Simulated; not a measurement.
AlH

```
CELL_PARAMETERS angstrom
3.02803 0.00000 0.00000
-1.51402 2.62235 0.00000
0.00000 0.00000 4.83616
ATOMIC_POSITIONS crystal
Al 0.66667 0.33333 0.75000
Al 0.33333 0.66667 0.25000
H 0.00000 0.00000 0.00000
H 0.00000 0.00000 0.50000
```

Space group P6₃/mmc; a cell that goes back to a database of computed crystals (as listed there, or changed since), not necessarily the ambient phase.

Theory: DFT PBE, scalar-relativistic, plane waves, PAW.

The density is the valence pseudo-density of a PAW calculation; it isn't the true density close to the nuclei.

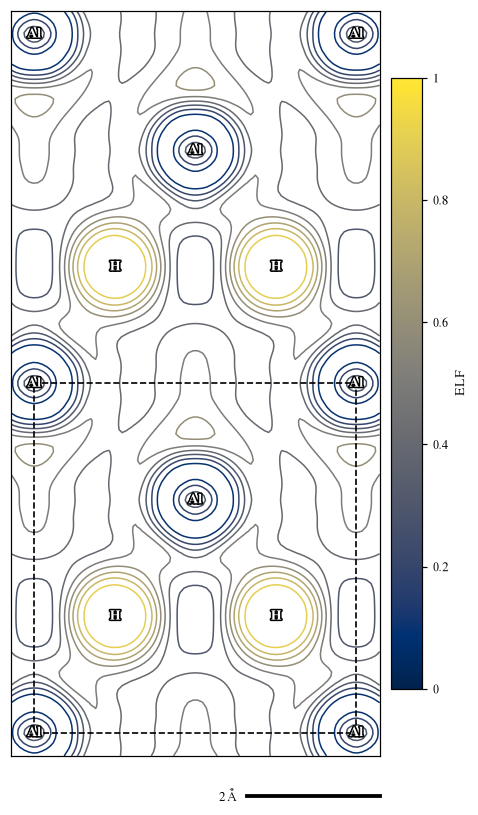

Figure 1. ELF on the (110) plane of the conventional cell.

### Interpret the plot.

- Atoms in the plane: Al and H.
- Al–H (2.13 Å): the ELF climbs to about 1 towards the hydrogen.

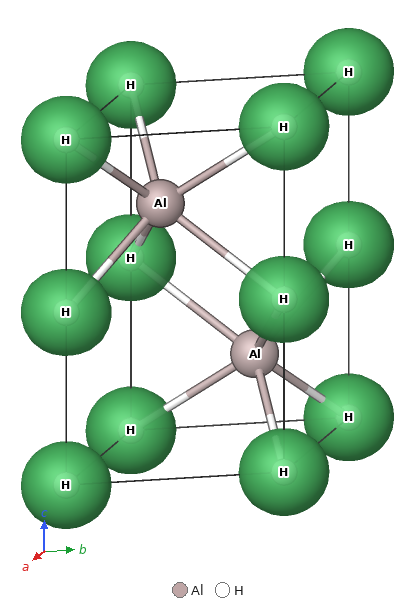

Figure 2. Isosurface of the electron localisation function at 0.75 (green), seen slightly off an axis. Core shells and regions of very low density are left out. Sticks mark near contacts.

### What do the ELF domains correspond to?

At this value the surface marks out two regions around hydrogen nuclei, counted in one cell of 4 atoms. Regions shared between cells count once.

### Does the calculation make it a metal, or give it a gap?

It is metallic or semimetallic at this level of theory: no gap opens.

Run time: the PBE cell relaxation behind this (4 atoms in its input) needed 3.3 s of wall time on 2 threads of Intel Xeon Platinum 8375C (Ice Lake), with a peak memory of 0.43 GiB. The command was `dft run input.yaml --threads 2 --pin off --max-ram 5120MiB --backend cpu --events-out ev --progress --plain --runs-dir out`. The host was shared with other jobs. The program was a development build.
